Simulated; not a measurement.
## Run report: Hf₂Au, geometry relaxation

- system: Hf₂Au (3 atoms in the cell)
- method: DFT PBE, scalar-relativistic, plane waves, PAW, no spin polarisation

The structure derives from an entry of the Crystallography Open Database. Figures and captions count atoms from 1; the log counts them from 0 in places.

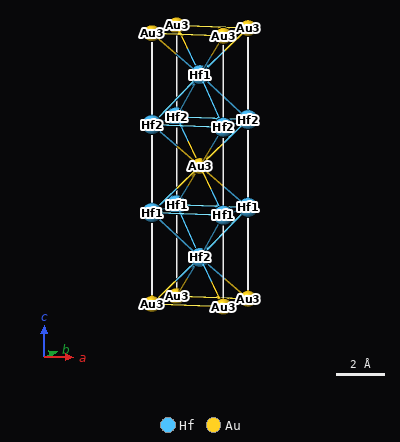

Figure 1. The input geometry (ball-and-stick view of the cell 2 times as large as that of the calculation, set on its symmetry axes, seen slightly off an axis; atoms are numbered from 1 in the order of the input). Near neighbours in the crystal (not all of them lie inside the picture): Hf has 4 Au at 2.92 Å and 8 Hf at 3.02 to 3.19 Å; Au has 4 Au at 3.19 Å and 8 Hf at 2.92 Å.

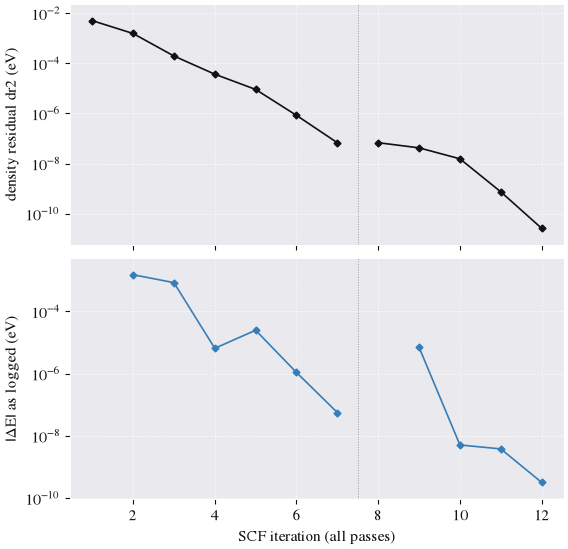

Figure 2. Convergence of the self-consistent field: density residual dr2 and size of the energy change against the SCF iteration. The dotted lines part the SCF passes of the relaxation: geometry steps, rejected trials and re-solves on a re-selected basis. The passes take 7 and 5 iterations.

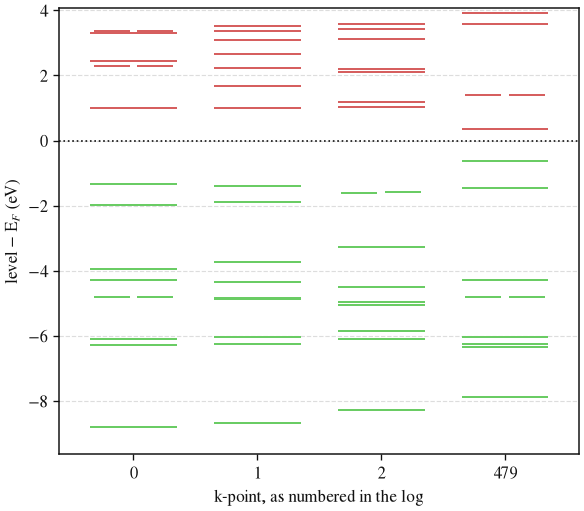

Figure 3. Kohn–Sham levels near the Fermi level (dotted) at the few k-points that the log prints; levels within 0.02 eV of each other stand side by side. The system is metallic on the full mesh.

These pictures come from the run below.

### Input
```yaml
crystal:
  lattice:
    - [-1.5927814084, 1.5927814084, 5.7398084355]
    - [1.5927814084, -1.5927814084, 5.7398084355]
    - [1.5927814084, 1.5927814084, -5.7398084355]
  atoms:
    - { symbol: Hf, position: [0.3376177274, 0.3376177274, 0.0] }
    - { symbol: Hf, position: [0.6623822726, 0.6623822726, 0.0] }
    - { symbol: Au, position: [0.0, 0.0, 0.0] }
basis:
  ecutwfc: 420
kpoints:
  mp_grid: { grid: [18, 18, 18] }
hamiltonian:
  xc: pbe
scf:
  occupations: { method: gaussian, width: 0.1 }
output:
  forces: true
  stress: true
  eigenvalues: true
relax:
  adjacent_minimum: "off"
  f_tol: 0.01
  max_steps: 30
  cell: { stress_tol: 0.1, fix: [volume] }
```

Run as:
```bash
dft run input.yaml --threads 1 --pin off --max-ram 2560MiB --backend cpu --events-out ev --progress --plain --runs-dir out
```

### Output
```
basis.fft_grid_basis auto: the FFT boxes are laid along the combinations [[1, 0, 1], [0, 1, 1], [0, 0, 1]] of the cell's own vectors, 3.186, 3.186 and 6.166 Å long. The dense box has 24×24×45 points. Along the cell's own vectors, as sized, it would have 45×45×45, 3.52 times as many. Of the 16 symmetry operations that the crystal satisfies within crystal.symmetry.tolerance (time reversal apart; of a slab, those that keep its plane) the dense box along the cell's own vectors carries 16, and the one as laid loses 12 of those. basis.fft_grid_basis: typed keeps the cell's own vectors: state it where this run's energies or levels are differenced outside the engine with another run's, or held beside a run that keeps those vectors.
Engine: dft, x86_64-unknown-linux-gnu
Pseudopotentials: kind: paw
Pseudopotential: Hf, paw, valence charge 26, recommended cutoff 420 eV (normal), Hf.paw
Pseudopotential: Au, paw, valence charge 19, recommended cutoff 420 eV (normal), Au.paw
Functional definition: PBE
  parameter kappa = 0.804
  parameter beta = 0.06672455060314922
  exchange = pbe_x(kappa = kappa, mu = beta*pi^2/3)
  correlation = pbe_c(beta = beta)
Crystal: 3 atoms, lattice volume = 58.246 Å³
Basis set: ecut = 420 eV, 1135 PW (Γ), FFT grids on a1+a3, a2+a3, a3, exchange–correlation on 48×48×90 points (8 copies of the dense FFT grid, shifted against one another)
Bands: 43, of which v1, the nominal top of the filled ones, is band 36 counted from 1 (35 counted from 0)
Symmetry: 16 space group operations
Space group: I4/mmm (ITA 139), of the structure as read, at distance tolerance 3.9e-5 Å
k-points: 480 of 5832
Non-local potential: Hf, projectors of the file, l = 0: 3, l = 1: 2, l = 2: 2, l = 3: 3
Non-local potential: Au, projectors of the file, l = 0: 3, l = 1: 2, l = 2: 2, l = 3: 1
PAW form: soft (Blöchl's): semilocal exchange-correlation on the pseudo side does not see the compensation charge
PAW one-centre angular grid: Hf, 590 points (default); XC on 64 Gauss nodes
PAW one-centre angular grid: Au, 590 points (default); XC on 64 Gauss nodes
Initial density: superposition of atomic densities (neutral atoms: chi_scale 0, normalization atom), corrected by the library's trained network
Initial wavefunctions: pseudopotential atomic-orbital guess
Functional: x = pbe(κ = 0.804, μ = 0.2195149727645171), c = pbe(β = 0.06672455060314922)
SCF iter   1: F=—  HF=-44593.265133 eV  |F-HF|=—  |Δ(HF+E_count)|=         —  Δρ=4.06e-3  dr2=5.09e-3  ethr=1.77e-3  ⟨swp⟩=5.7  Hψ=65016  notcnv=0  defer=9
preconditioner: auto → Kerker (q_TF=auto, 2.820 Å⁻¹)  [metal: Δε(μ)=0.007 eV  Ē_g=16.238 eV  σ=0.100 eV  W_gap=0.04  n_scr=24 (ndim 8)  ℏωp=37.4 eV  f_vac=0.000  D(μ)=1.05/eV (n_scr^D=2)]
SCF iter   2: F=—  HF=-44593.266639 eV  |F-HF|=—  |Δ(HF+E_count)|=   1.51e-3  Δρ=2.32e-3  dr2=1.56e-3  ethr=7.17e-6  ⟨swp⟩=2.0  Hψ=29192  notcnv=0  defer=15
SCF iter   3: F=—  HF=-44593.267479 eV  |F-HF|=—  |Δ(HF+E_count)|=   8.40e-4  Δρ=5.95e-4  dr2=1.97e-4  ethr=2.19e-6  ⟨swp⟩=3.0  Hψ=36263  notcnv=0  defer=15
SCF iter   4: F=—  HF=-44593.267485 eV  |F-HF|=—  |Δ(HF+E_count)|=   6.52e-6  Δρ=2.43e-4  dr2=3.70e-5  ethr=2.78e-7  ⟨swp⟩=2.0  Hψ=36003  notcnv=0  defer=15
SCF iter   5: F=—  HF=-44593.267460 eV  |F-HF|=—  |Δ(HF+E_count)|=   2.48e-5  Δρ=1.19e-4  dr2=9.11e-6  ethr=5.22e-8  ⟨swp⟩=2.0  Hψ=34515  notcnv=0  defer=15
SCF iter   6: F=—  HF=-44593.267459 eV  |F-HF|=—  |Δ(HF+E_count)|=   1.09e-6  Δρ=2.68e-5  dr2=8.41e-7  ethr=1.28e-8  ⟨swp⟩=2.0  Hψ=31267  notcnv=0  defer=15
SCF iter   7: F=-44593.267459 eV  HF=-44593.267459 eV  |F-HF|=6.01e-8  |Δ(HF+E_count)|=   5.62e-8  Δρ=7.33e-6  dr2=6.80e-8  ethr=1.41e-10  ⟨swp⟩=8.2  Hψ=106108  notcnv=0
SCF 1 converged in 7 iterations: F = -44593.267459 eV  dr2 = 6.80e-8
  greatest PAW one-centre occupation: 1.000 electrons in one spin orbital (limit 2), on the Au atom at site 2 (counted from 0), in its partial waves of l = 0
relax step   1: F+E_penalty+E_count = -44593.26745912 eV  Δ(F+E_penalty+E_count) = +0.000e0 eV  max|allowed force component| = 4.487e-3 eV/Å  Δτ_max = 0.0000 Å  P = +9.335 GPa  Ω = 58.246 Å³  fix = [volume]  reactions: volume +9.335 GPa  (7 SCF iters, dr2 threshold 1.00e-7 eV, accepted)
Initial density: handed on by an earlier stage of this run
Initial wavefunctions: pseudopotential atomic-orbital guess (no wavefunctions were taken with the density)
iter 1 solved again at ethr=5.99e-9 eV; its pass at ethr=3.10e-3 eV (dr2=4.25e-6 eV) is discarded
SCF iter   1: F=—  HF=-44593.267466 eV  |F-HF|=—  |Δ(HF+E_count)|=         —  Δρ=7.29e-6  dr2=6.82e-8  ethr=5.99e-9  ⟨swp⟩=4.3  Hψ=139635  notcnv=0
preconditioner: auto → Kerker (q_TF=auto, 2.820 Å⁻¹)  [metal: Δε(μ)=0.000 eV  Ē_g=16.234 eV  σ=0.100 eV  W_gap=0.00  n_scr=24 (ndim 8)  ℏωp=37.4 eV  f_vac=0.000  D(μ)=1.06/eV (n_scr^D=2)]
SCF iter   2: F=—  HF=-44593.267459 eV  |F-HF|=—  |Δ(HF+E_count)|=   7.00e-6  Δρ=5.58e-6  dr2=4.25e-8  ethr=9.60e-11  ⟨swp⟩=2.3  Hψ=33788  notcnv=0
SCF iter   3: F=—  HF=-44593.267459 eV  |F-HF|=—  |Δ(HF+E_count)|=   5.11e-9  Δρ=3.02e-6  dr2=1.55e-8  ethr=5.99e-11  ⟨swp⟩=2.3  Hψ=37303  notcnv=0
SCF iter   4: F=—  HF=-44593.267459 eV  |F-HF|=—  |Δ(HF+E_count)|=   3.81e-9  Δρ=1.05e-6  dr2=7.46e-10  ethr=2.18e-11  ⟨swp⟩=2.0  Hψ=31863  notcnv=0
SCF iter   5: F=-44593.267459 eV  HF=-44593.267459 eV  |F-HF|=7.28e-12  |Δ(HF+E_count)|=  3.20e-10  Δρ=2.01e-7  dr2=2.61e-11  ethr=1.00e-12  ⟨swp⟩=4.9  Hψ=94434  notcnv=0
SCF 2 converged in 5 iterations: F = -44593.267459 eV  dr2 = 2.61e-11
relax step   2: F+E_penalty+E_count = -44593.26745916 eV  Δ(F+E_penalty+E_count) = -3.863e-8 eV  max|allowed force component| = 4.773e-3 eV/Å  Δτ_max = 0.0000 Å  P = +9.336 GPa  Ω = 58.246 Å³  fix = [volume]  reactions: volume +9.336 GPa  stress off target by 8.37e-3 GPa on what of the cell is left free  SCF on the basis re-selected at this cell (its energy is not comparable with the rows above)  (5 SCF iters)
basis re-selected at this cell: Δ(F+E_penalty+E_count) = -3.863e-8 eV, ΔP = +0.001 GPa vs the last step (what re-selecting the basis moved, of the pressure what is left beyond the Pulay correction that the steps carried, after the strain that the cell walked since its last selection, with what the two solves' SCF thresholds leave and, on support functions, any second-order correction that the steps lacked; it is no measure of the basis error at this ecutwfc). This SCF's stress stands 8.37e-3 GPa from its target on what of the cell is left free (relax.cell.stress_tol is 1.00e-1 GPa) and its largest allowed force component is 4.77e-3 eV/Å (relax.f_tol is 1.00e-2 eV/Å): within both
SCF converged after 5 iterations
Free energy (F): -44593.267459 eV
Harris-Foulkes:  -44593.267459 eV  (|F-HF|=7.28e-12)
Internal energy: -44593.262182 eV  (E = F + TS)
E sigma→0 (E₀):  -44593.264821 eV
Entropy (-TS):   -0.005277 eV (-1.759 meV/atom)
Fermi energy:    21.647009 eV
--- Per-component energies (eV) ---
  E_band       = -44.330324
  E_kinetic    = 1456.310479
  E_local      = -11467.347963  (includes V_loc(G=0)·N_el)
  E_nonlocal   = -2417.644706
  E_hartree    = 5356.444401
  E_xc         = -831.395905
  E_vxc        = -811.895762  (∫ρ·V_xc dr)
  E_paw        = -23561.205651  (= ΣΔE_a)
  E_vpaw       = 2483.357249  (= ΣTr[D̂ρ^β])
  E_aug_tail   = 0.001371  (compensation charges beyond the density's cutoff)
  E_ewald      = -13128.424210
  E_smearing   = -0.005277  (= −TS)
  E_closure    = -0.000000  (closes the sum)
  Σ components = -44593.267459   (vs F -44593.267459, Δ=0.00e0)
--- Forces (eV/Å), atoms counted from 1 ---
  atom   1  Hf     0.00000000     0.00000000     0.00477328
  atom   2  Hf     0.00000000     0.00000000    -0.00477328
  atom   3  Au     0.00000000     0.00000000    -0.00000000
  max |Σ_I F_I| component: 2.08e-17 eV/Å
--- Stress (GPa, compression-positive) ---
        9.331531      -0.000000       0.000000
       -0.000000       9.331531       0.000000
        0.000000      -0.000000       9.344084
  P = ⅓ Tr σ = 9.3357 GPa (93.357 kbar)
--- Band table (eV; the first three rows and the last of 480) ---
  k-point 0: bands = ["-84.8169", "-40.2648", "-40.1905", "-36.2251", "-36.2251", "-36.2007", "-9.2326", "-8.8432", "-8.8432", "-8.6882", "-8.5879", "-8.5879", "9.7885", "9.8024", "9.8030", "9.8030", "9.8112", "9.8169", "9.8232", "9.8232", "9.8374", "9.8438", "9.8438", "9.8603", "9.8603", "9.8654", "12.8404", "15.3634", "15.5460", "16.8565", "16.8565", "17.3601", "17.7079", "19.6767", "20.3294", "22.6366", "23.9281", "23.9281", "24.0768", "24.9553", "25.0011", "25.0011", "25.7647"]
  k-point 1: bands = ["-84.8168", "-40.2626", "-40.1904", "-36.2260", "-36.2260", "-36.2006", "-9.2278", "-8.8665", "-8.8567", "-8.6714", "-8.6054", "-8.5969", "9.7899", "9.8003", "9.8033", "9.8033", "9.8141", "9.8165", "9.8226", "9.8230", "9.8386", "9.8432", "9.8437", "9.8588", "9.8589", "9.8645", "12.9731", "15.4122", "15.6090", "16.7686", "16.8102", "17.3051", "17.9054", "19.7765", "20.2511", "22.6547", "23.3263", "23.8733", "24.3207", "24.7331", "25.0180", "25.1747", "26.2787"]
  k-point 2: bands = ["-84.8167", "-40.2562", "-40.1901", "-36.2288", "-36.2287", "-36.2003", "-9.2150", "-8.9136", "-8.8955", "-8.6538", "-8.6427", "-8.6229", "9.7940", "9.7978", "9.8036", "9.8046", "9.8155", "9.8194", "9.8208", "9.8223", "9.8416", "9.8423", "9.8434", "9.8550", "9.8550", "9.8621", "13.3592", "15.5581", "15.7853", "16.5977", "16.6884", "17.1415", "18.3844", "20.0418", "20.0575", "22.6926", "22.8413", "23.7540", "23.8475", "24.7675", "25.0753", "25.2244", "27.2678"]
  k-point 479: bands = ["-84.8169", "-40.2646", "-40.1907", "-36.2251", "-36.2251", "-36.2006", "-9.1800", "-8.8436", "-8.8436", "-8.7468", "-8.5874", "-8.5874", "9.7822", "9.8036", "9.8036", "9.8059", "9.8103", "9.8203", "9.8252", "9.8252", "9.8408", "9.8408", "9.8450", "9.8606", "9.8606", "9.8617", "13.7752", "15.3036", "15.4037", "15.6297", "16.8593", "16.8593", "17.3666", "20.1796", "21.0124", "22.0036", "23.0455", "23.0455", "25.2323", "25.5579", "26.1498", "27.2847", "27.2847"]
--- Relaxed structure (1 steps of the walk, 1 accepted, 1 SCFs on fresh bases) ---
  F+E_penalty+E_count = -44593.26745916 eV   max|allowed force component| = 4.773e-3 eV/Å   (the final SCF, on the basis selected at the relaxed cell)
  cell:  # Å, volume = 58.2465 Å³
    - [-1.5927814084, 1.5927814084, 5.7398084355]
    - [1.5927814084, -1.5927814084, 5.7398084355]
    - [1.5927814084, 1.5927814084, -5.7398084355]
  atoms:
    - { symbol: Hf, position: [0.3376177274, 0.3376177274, 0.0] }
    - { symbol: Hf, position: [0.6623822726000002, 0.6623822726000002, 0.0] }
    - { symbol: Au, position: [0.0, 0.0, 0.0] }
```

### Trajectory as extended XYZ (Å, eV, eV/Å), 2 frames, from step=1 to step=2
```
3
Lattice="-1.5928 1.5928 5.7398 1.5928 -1.5928 5.7398 1.5928 1.5928 -5.7398" Properties=species:S:1:pos:R:3:forces:R:3 step=1 energy=-44593.26746 pressure_GPa=9.34
Hf    0.0000    0.0000    3.8757    0.0000   0.0000   0.0045
Hf    0.0000    0.0000    7.6039    0.0000   0.0000  -0.0045
Au    0.0000    0.0000    0.0000    0.0000   0.0000   0.0000
3
Lattice="-1.5928 1.5928 5.7398 1.5928 -1.5928 5.7398 1.5928 1.5928 -5.7398" Properties=species:S:1:pos:R:3:forces:R:3 step=2 energy=-44593.26746 pressure_GPa=9.34
Hf    0.0000    0.0000    3.8757    0.0000   0.0000   0.0048
Hf    0.0000    0.0000    7.6039    0.0000   0.0000  -0.0048
Au    0.0000    0.0000    0.0000    0.0000   0.0000   0.0000
```

### Key numbers

| quantity | value |
| --- | --- |
| outcome | converged |
| space group (tolerance 0.01 Å) | I4/mmm (139) |
| electrons treated | 71 |
| free energy | −44593.2675 eV |
| Fermi energy | 21.647 eV |
| gap on the k-point mesh | none (metallic) |
| pressure | 9.34 GPa |
| final volume | 58.25 Å³ |
| largest force (length of the vector) at the end | 0.005 eV/Å |
| final cell | a = 6.166 Å, b = 6.166 Å, c = 6.166 Å, α = 150.06°, β = 150.06°, γ = 42.85° |
| hardware | 1 thread of an x86-64 CPU, shared host |
| wall time | 1.9 min |
| peak memory | 1.1 GiB |

### Remarks

Spin–orbit coupling is left out, which matters for Au and Hf. The cell is under a pressure of 9.3 GPa at this level, so it is not at its equilibrium volume.
